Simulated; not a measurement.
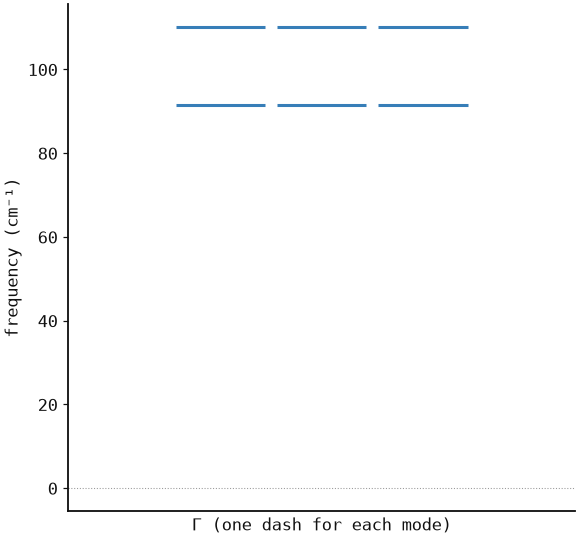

Plotted: zone-centre optical phonon frequencies (the three acoustic modes are left out) for Sb₂Au, space group Fm-3m (No. 225).

The given structure:
```
Sb Au
1.0
     0.00000    3.36160    3.36160
     3.36160    0.00000    3.36160
     3.36160    3.36160    0.00000
Sb Au
2 1
Cartesian
  1.6808 1.6808 1.6808
  5.0424 5.0424 5.0424
  0.0000 0.0000 0.0000
```

Calculation: harmonic phonon frequencies at the zone centre with atoms at rest in the given cell, without the long-range term of polar modes, the three translations left out, imaginary frequencies are negative; plane waves with PAW datasets, Γ-centred k mesh. Level: PBEsol, no spin polarisation.

- wave cutoff: 420 eV
- k mesh: 12×12×12
- occupations: Fermi–Dirac
- smearing width: 0.15 eV
- pressure: 2 GPa
- phonon method: linear response

### What do the frequencies say about stability?

No frequency is imaginary, so the structure is stable to these displacements (zone-boundary modes weren't tested here).

### What is the highest frequency?

The highest mode lies at 110.1 cm⁻¹.

Note: metal sensitive to the k mesh.

Time and hardware: the PBEsol phonon run behind this took 1.8 min on one thread of Arm Neoverse V2, with a peak memory of 1.4 GiB. Command: `dft run input.yaml --threads 1 --pin off --max-ram 3072MiB --backend cpu --events-out ev --progress --plain --runs-dir out`. The host was shared, so the time is rough. The program was a development build.
